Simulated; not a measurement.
# Run report: WTeSe, single-point calculation (part 1 of 4)

System: WTeSe (6 atoms in the cell).
Method: DFT PBEsol+U, scalar-relativistic, plane waves, PAW, Ueff = 5 eV on W atom 5 d; Ueff = 5 eV on W atom 6 d, spin-polarised.

The structure derives from a Materials Project entry. It belongs to a series of runs on one base structure; here: site moments held. Figures and captions count atoms from 1; the log counts them from 0 in places.

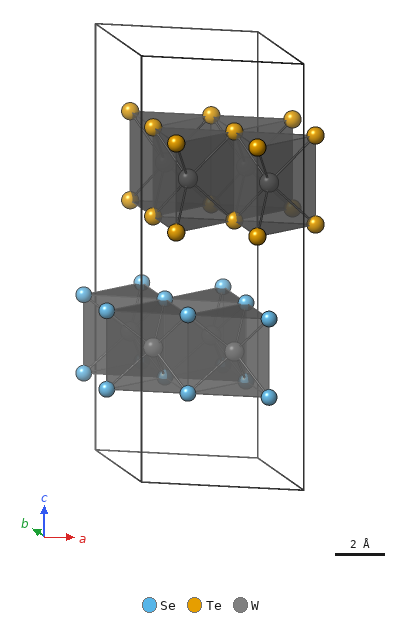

The structure as given in the input (polyhedral view of the 2 × 2 repeat of the cell, with the vacuum cut short, seen slightly off an axis; polyhedra are completed across the faces of the cell).

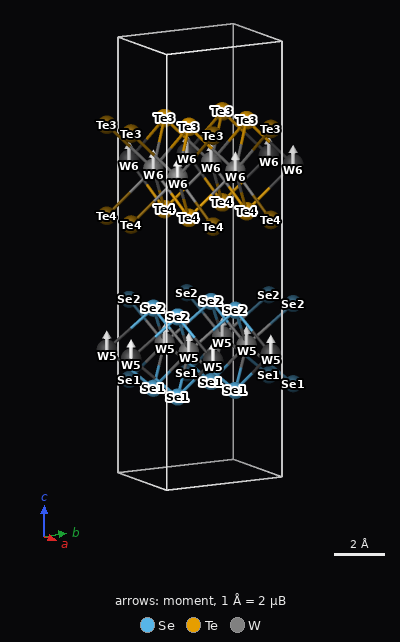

Magnetic moments of the sites as white arrows (ball-and-stick view of the 2 × 2 repeat of the cell, with the vacuum cut short, seen slightly off an axis; neighbours outside the cell are drawn fainter; atoms are numbered from 1 in the order of the input); small moments hardly show. The run is collinear, so the axis drawn is arbitrary. Site moments: W5, W6 (1.60 μB); Te3, Te4 (−0.14 μB); Se1, Se2 (−0.13 μB). They are counted near the atoms and needn't add up to the moment of the cell.

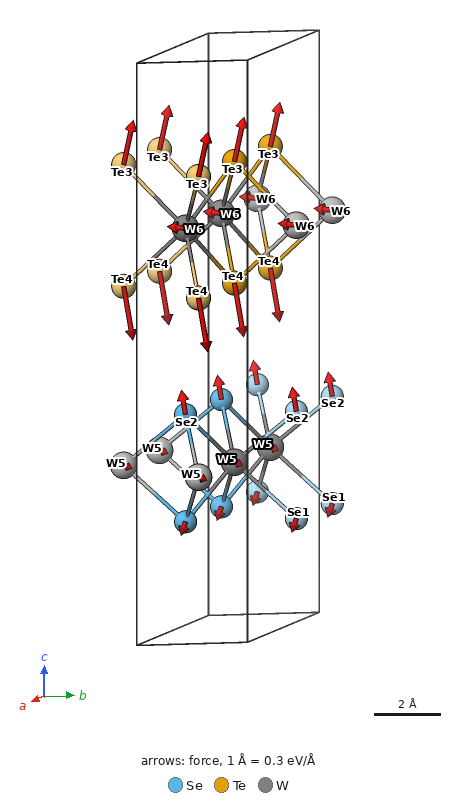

Forces on the atoms as red arrows (ball-and-stick view of the 2 × 1 repeat of the cell, with the vacuum cut short, seen slightly off an axis; neighbours outside the cell are drawn fainter; atoms are numbered from 1 in the order of the input). The largest act on Te4 (0.51 eV/Å); Te3 (0.43 eV/Å); Se2 (0.23 eV/Å); W6 (0.18 eV/Å). The geometry is not a stationary point of this energy.

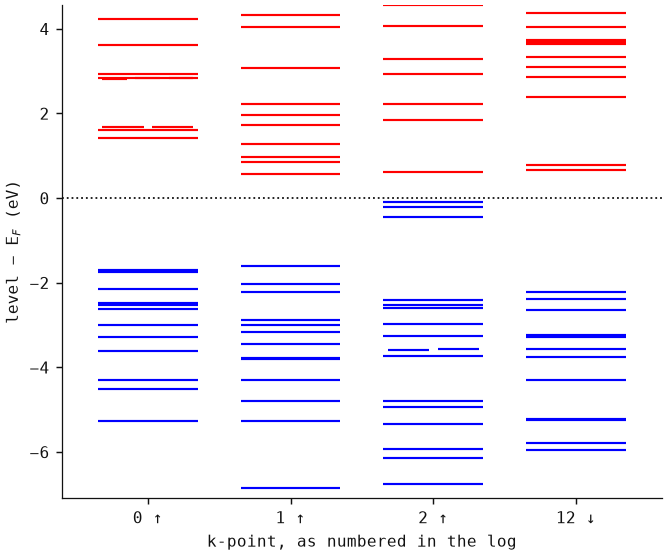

Kohn–Sham levels near the Fermi level (dotted) at the few k-points that the log prints; levels within 0.02 eV of each other stand side by side. The system is metallic on the full mesh.

The input that produced these results follows, with the program's output.

**Input file**
```yaml
crystal:
  lattice:
    - [3.43710464, 0.0, 0.0]
    - [-1.71855232, 2.97661993, 0.0]
    - [0.0, 0.0, 24.47412973]
  atoms:
    - { symbol: Se, position: [0.6666666667, 0.3333333333, 0.083281] }
    - { symbol: Se, position: [0.6666666667, 0.3333333333, 0.217649] }
    - { symbol: Te, position: [0.3333333333, 0.6666666667, 0.527705] }
    - { symbol: Te, position: [0.3333333333, 0.6666666667, 0.375117] }
    - { symbol: W, position: [0.3333333333, 0.6666666667, 0.150433], spin: 1.6 }
    - { symbol: W, position: [0.6666666667, 0.3333333333, 0.451419], spin: 1.6 }
basis:
  ecutwfc: 420
  ecutrho_ratio: 4
kpoints:
  mp_grid: { grid: [6, 6, 1] }
hamiltonian:
  xc: pbesol
  hubbard:
    sites:
      - { site: 4, l: d, u_eff: 5.0, starting_ns: [{ spin: up, occupation_matrix: s4up }, { spin: down, occupation_matrix: s4down }] }
      - { site: 5, l: d, u_eff: 5.0, starting_ns: [{ spin: up, occupation_matrix: s5up }, { spin: down, occupation_matrix: s5down }] }
    occupation_matrices:
      s4up:
        matrix:
          - [0.97, 0.0, 0.0, 0.0, 0.0]
          - [0.0, 0.02, 0.0, 0.0, 0.0]
          - [0.0, 0.0, 0.02, 0.0, 0.0]
          - [0.0, 0.0, 0.0, 0.02, 0.0]
          - [0.0, 0.0, 0.0, 0.0, 0.97]
      s4down:
        matrix:
          - [0.02, 0.0, 0.0, 0.0, 0.0]
          - [0.0, 0.02, 0.0, 0.0, 0.0]
          - [0.0, 0.0, 0.02, 0.0, 0.0]
          - [0.0, 0.0, 0.0, 0.02, 0.0]
          - [0.0, 0.0, 0.0, 0.0, 0.02]
      s5up:
        matrix:
          - [0.97, 0.0, 0.0, 0.0, 0.0]
          - [0.0, 0.02005, 0.0, 0.0, 0.00665]
          - [0.0, 0.0, 0.02, 0.0, 0.0]
          - [0.0, 0.0, 0.0, 0.02, 0.0]
          - [0.0, 0.00665, 0.0, 0.0, 0.96995]
      s5down:
        matrix:
          - [0.02, 0.0, 0.0, 0.0, 0.0]
          - [0.0, 0.02, 0.0, 0.0, 0.0]
          - [0.0, 0.0, 0.02, 0.0, 0.0]
          - [0.0, 0.0, 0.0, 0.02, 0.0]
          - [0.0, 0.0, 0.0, 0.0, 0.02]
    ns_hold: { iters: 8 }
scf:
  occupations: { method: gaussian, width: 0.05 }
  lower_state_search: "off"
  max_iter: 150
output:
  forces: true
  stress: true
  eigenvalues: true
  populations: true
  hubbard: { sites: [{ site: 4, l: d }, { site: 5, l: d }] }
magnetization:
  spin_polarized: true
  spin_locking: { lock_spins: true }
```

Command:
```bash
dft run input.yaml --threads 4 --pin off --max-ram 6144MiB --backend cpu --events-out ev --progress --plain --runs-dir out
```

**Output**
```
Warning: crystal.symmetry: narrowed to the stabiliser of the occupation matrices — unitary ops 6 → 2; lowered by the specified shells (site 4, l: d), (site 5, l: d); largest admitted image defect 1.3e-15, smallest excluded 7.1e-1 — at a splitting's scale: the group the occupation matrices' own texture admits
Warning: output.stress: scf.convergence.dr2_threshold = 1e-7 eV (the SCF's general default) is looser than the 6e-10 eV advised for a printed stress (1e-10 eV for each atom of the cell: 6). What an SCF threshold leaves in a stress goes as its square root, and in the free energy as the threshold itself, and one threshold admits the most on a small cell: of the crystals measured, under no hybrid functional and no lock of the moments, on runs that ended without the residual-converged pass, on stresses that held no estimate of that error, the worst erred by over 100 MPa in a component at 1e-7 eV an atom and by under 5 at 1e-10. Set scf.convergence.dr2_threshold to 6e-10 eV or tighter. The threshold is an SCF's pass mark: one that does not reach it within its budget of iterations ends unconverged, or closes short of it on a stop that the run arms, and scf.convergence.dr2_threshold's page says what that costs each kind of run
Warning: output.stress: the lock of the moments that magnetization.spin_locking holds to the close lets an SCF meet its threshold on dr2 anywhere within the lock's freeze window, and the stress can move with the moments there: no threshold on dr2 bounds that. The window is the square root of the freeze energy over magnetization.spin_locking.lambda. Set magnetization.spin_locking.freeze_energy_tol to 1e-7 of magnetization.spin_locking.lambda or tighter (1e-7 eV at magnetization.spin_locking.lambda's default), and hold the SCF's own gates tight with it: the threshold on dr2 and, on a non-collinear run, whose gate on the magnetisation can be let go, scf.convergence.magnetization_residual_energy_tol, under 2e-7 eV over the cell's volume in cubic angstroms (a run under these bars is not thereby shown to hold its stress)
Se: projections on atomic orbitals take those of the free atom [Ar] 3d10 4s2 4p4, of charge +0.00 (hamiltonian.pseudopotentials.projection_atoms); the dataset's partial waves leave at most 2.3e-6 of an orbital's norm unspanned inside its sphere
Te: projections on atomic orbitals take those of the free atom [Kr] 4d10 5s2 5p4, of charge +0.00 (hamiltonian.pseudopotentials.projection_atoms); the dataset's partial waves leave at most 7.8e-6 of an orbital's norm unspanned inside its sphere
W: projections on atomic orbitals take those of the free atom [Kr 4d10 4f14] 5s2 5p6 5d4 6s2, of charge +0.00 (hamiltonian.pseudopotentials.projection_atoms); the dataset's partial waves leave at most 6.5e-5 of an orbital's norm unspanned inside its sphere
Engine: dft, aarch64-unknown-linux-gnu
Pseudopotentials: kind: paw
Pseudopotential: Se, paw, valence charge 16, recommended cutoff 420 eV (normal), Se.paw
Pseudopotential: Te, paw, valence charge 16, recommended cutoff 420 eV (normal), Te.paw
Pseudopotential: W, paw, valence charge 14, recommended cutoff 420 eV (normal), W.paw
Functional definition: PBEsol
  exchange = pbesol_x
  correlation = pbesol_c
Crystal: 6 atoms, lattice volume = 250.394 Å³
Basis set: ecut = 420 eV, 4869 PW (Γ), exchange–correlation on 48×48×360 points (8 copies of the dense FFT grid, shifted against one another)
Bands: 58, of which v1, the nominal top of the filled ones, is band 46 counted from 1 (45 counted from 0)
Symmetry: 2 space group operations
k-points: 13 of 36 (time reversal used)
Non-local potential: Se, projectors of the file, l = 0: 2, l = 1: 2, l = 2: 3, l = 3: 1
Non-local potential: Te, projectors of the file, l = 0: 2, l = 1: 2, l = 2: 2, l = 3: 2
Non-local potential: W, projectors of the file, l = 0: 3, l = 1: 2, l = 2: 2, l = 3: 1
PAW form: soft (Blöchl's): semilocal exchange-correlation on the pseudo side does not see the compensation charge
PAW frozen core: Se, regenerated for the run's functional, and the local potential with it (the file was generated under x = pbe(κ = 0.804, μ = 0.2195149727645171), c = pbe(β = 0.06672455060314922))
PAW frozen core: Te, regenerated for the run's functional, and the local potential with it (the file was generated under x = pbe(κ = 0.804, μ = 0.2195149727645171), c = pbe(β = 0.06672455060314922))
PAW frozen core: W, regenerated for the run's functional, and the local potential with it (the file was generated under x = pbe(κ = 0.804, μ = 0.2195149727645171), c = pbe(β = 0.06672455060314922))
PAW one-centre angular grid: Se, 590 points (default); XC on 64 Gauss nodes
PAW one-centre angular grid: Te, 590 points (default); XC on 64 Gauss nodes
PAW one-centre angular grid: W, 590 points (default); XC on 64 Gauss nodes
Starting moments: Σ|m| = 3.2 μB on 2 of 6 sites
Initial wavefunctions: pseudopotential atomic-orbital guess
Functional: x = pbesol(κ = 0.804, μ = 0.12345679012345678), c = pbesol(β = 0.046)
```

Time and hardware: the run behind this (6 atoms in its input) took 77 s on 4 threads of Arm Neoverse V2, with a peak memory of 0.86 GiB. The host was shared, and the program was a development build.
